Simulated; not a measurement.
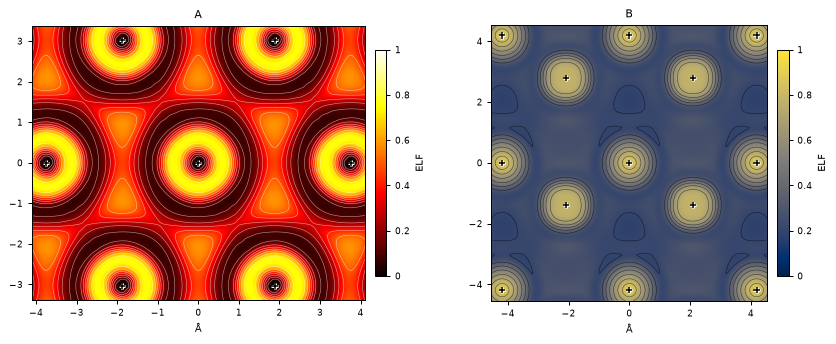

The ELF of 2 systems, each on a plane through atoms (crosses mark nuclei in the plane).

Theory: DFT, PBE, PAW with the program's default frozen-core files, scalar-relativistic.

System 1: AgRh, the (110) plane of the conventional cell. Space group P-6m2; a structure from a database of computed crystals, not necessarily the ambient phase; computed pressure about 183 GPa in this cell; the program warned that a starting moment wasn't kept; spin-polarised, but the moments vanished.

```yaml
crystal:
  lattice:
    - [2.41833, 0.00000, 0.00000]
    - [-1.20917, 2.09434, 0.00000]
    - [0.00000, 0.00000, 4.18665]
  atoms:
    - { symbol: Ag, position: [0.00000, 0.00000, 0.50000] }
    - { symbol: Rh, position: [0.66667, 0.33333, 0.00000] }
```

System 2: Sc, the (011̄) plane of the conventional cell. Space group I4/mmm; computed pressure about −10 GPa in this cell; the program warned that a starting moment wasn't kept; spin-polarised, but the moments vanished.

```
Sc
1.0
     3.75800    0.00000    0.00000
     0.00000    3.75800    0.00000
     0.00000    0.00000    4.76100
Sc
2
Direct
  0.00000 0.00000 0.00000
  0.50000 0.50000 0.50000
```

**Which map belongs to which system?**

Panel A is system 2, Sc: the plane holds Sc. Sc–Sc (3.57 Å): the ELF is about 0.30 at the midpoint. Panel B is system 1, AgRh: the plane holds Ag and Rh. Ag–Rh (2.52 Å): the ELF is about 0.20 at the midpoint: no shared electron pair shows on this line.

Timing: of two timed runs behind this, the shorter needed 14 s of wall time and the longer 18 s, on one thread of Arm Neoverse V1 or Arm Neoverse V2. Launch command: `dft run input.yaml --threads 1 --pin off --max-ram 3072MiB --backend cpu --events-out ev --progress --plain --runs-dir out`. The hosts were shared with other jobs. The program was a development build.
